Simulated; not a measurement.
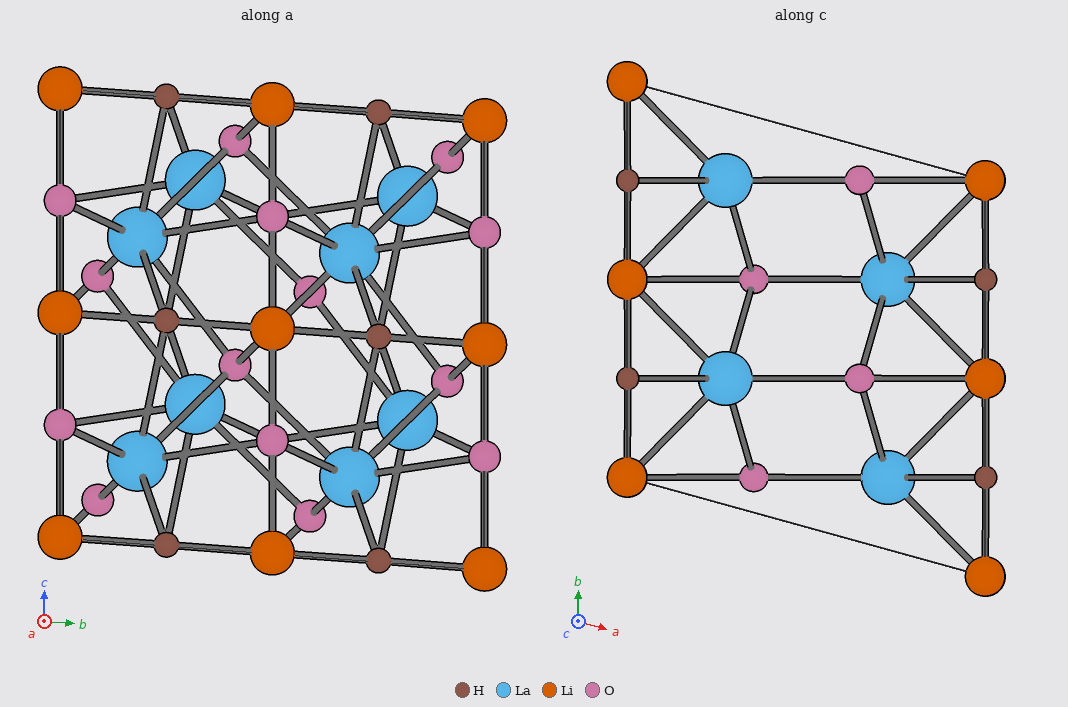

Ball-and-stick drawing of the structure, looking along the a axis and along the c axis. The frame is the unit cell; atoms at its boundary are shown with their periodic copies.

LiLa$_{2}$HO$_{3}$, a = 6.89 Å, b = 7.07 Å, c = 7.48 Å, α = 90.00°, β = 105.75°, γ = 104.87°.

Method used: unnamed code, DFT PBEsol, scalar-relativistic, plane waves, PAW. It ran with a plane-wave cutoff of 420 eV, k-mesh 2×2×2, Gaussian smearing of 0.02 eV, no spin polarisation.

### Classify it as metallic or gapped, with the value.

A semiconductor at this level, with a gap of 2.78 eV on the k-mesh (the true edges may lie between mesh points, so the gap can be somewhat smaller).

The cell started as a structure listed in the Materials Project. The atoms were relaxed in a fixed cell with the program, DFT PBEsol, scalar-relativistic, plane waves, PAW.

Time and hardware: the PBEsol relaxation behind this (28 atoms in its input) took 95 s on 8 threads of Intel Xeon at 2.5 GHz (Skylake/Cascade Lake), with a peak memory of 1.1 GiB. The host was shared with other jobs. The program was a development build.
